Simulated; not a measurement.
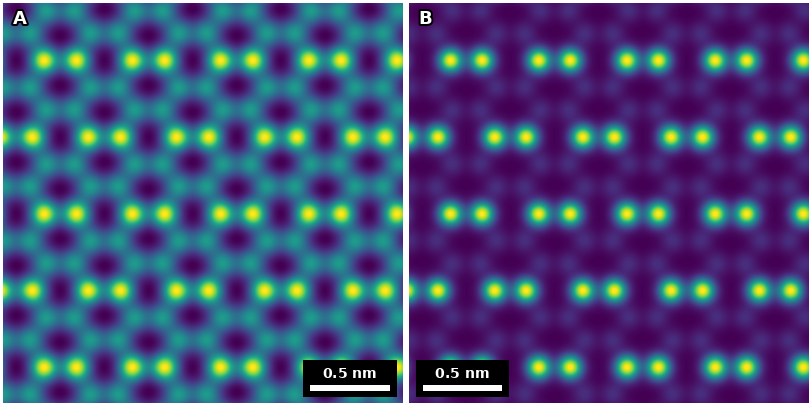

Two simulated images of the same area of Al2InN3 (Cmc2_1, No. 36) along [001], with a probe of 1.23 Å. One is incoherent Z contrast (Z^1.7 per atom), the other the projected potential of neutral atoms blurred by the probe (iDPC-like, thin sample). Brightness is counted from the darkest point of the image. Structure: the geometry relaxed with DFT, r2SCAN+rVV10, plane waves, PAW.

**Which panel is which, and how can one tell?**

B is the Z-contrast image and A the potential image. The columns of 1 Al + 1 N per repeat reach about 13 % of the brightest peak (1 In + 1 N) in B but about 54 % in A, mainly since the potential grows much more slowly with atomic number.

Run time: the r2SCAN+rVV10 relaxation behind this (12 atoms in its input) took 41 s (wall time) on one NVIDIA H100 GPU, with 2 threads of AMD EPYC 7R13 (Zen 3). The host was shared with other jobs. The program was a development build.
